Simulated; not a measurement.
System: antifluorite-type Li₂Se, space group Fm-3m (No. 225), 3 atoms in the primitive cell, relaxed with r2SCAN; unstrained, cubic a = 5.987 Å. The cell is strained biaxially in the xy plane; the length along z is relaxed again with r2SCAN. Points keep the names of the unstrained cell; those that the strain makes unlike carry their directions on the cubic axes x, y, z. PBE, built-in PAW set, no spin polarisation, no spin-orbit coupling, 8×8×8 k mesh, 420 eV cutoff, Fermi-Dirac smearing of 0.02 eV.

At 0 % the lowest conduction levels at the points plotted lie 2.97 eV (X [001]), 2.97 eV (X [100]/[010]) and 3.42 eV (Γ) above the valence top at Γ.

How does each level move from −1.25 % to +5.16 %?

X [001] falls by 0.25 eV, X [100]/[010] rises by 0.06 eV and Γ falls by 0.52 eV. Unstrained, the X points are equivalent. At +5.16 % the lowest conduction level is 2.74 eV at X [001] and 2.97 eV at X [100]/[010] above the valence top, a splitting of 0.23 eV, or 45 meV for each 1 % of strain on average.

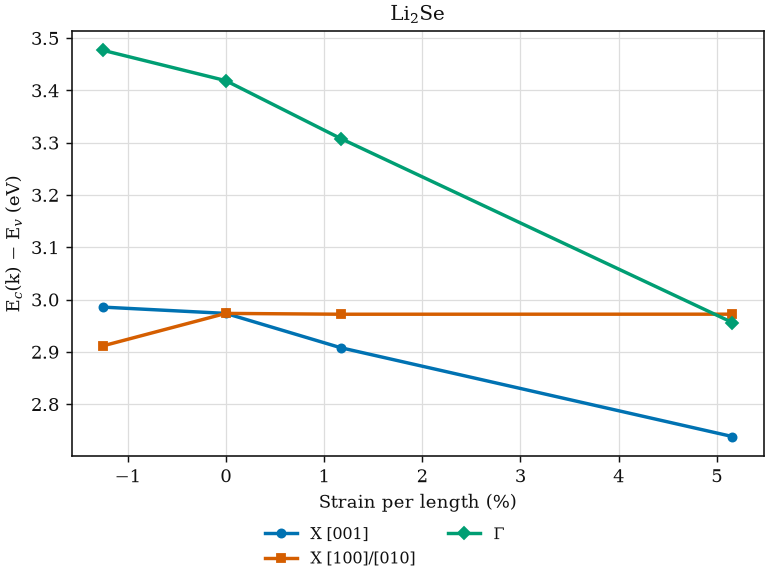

Lowest conduction level at each named k point, counted from the valence-band top at Γ.

```
 strain  X [001] (eV)  X [100]/[010] (eV)  Γ (eV)
−1.25 %          2.99                2.91    3.48
    0 %          2.97                2.97    3.42
+1.17 %          2.91                2.97    3.31
+5.16 %          2.74                2.97    2.96
```

The strain splits the threefold valence top at Γ, and levels count from its highest part. Spin-orbit coupling is left out, which matters for Se. LDA, GGA and most meta-GGA functionals understate gaps.

Run times: 4 timed runs behind this (PBE single point; inputs of 3 atoms) took 0.63 to 3.8 s of wall time each, on 4 threads of various Arm Neoverse and Intel Xeon processors. Launch command: `dft run input.yaml --threads 4 --pin off --max-ram 5529MiB --backend cpu --events-out ev --progress --plain --runs-dir out`. The hosts were shared, and the program was a development build.
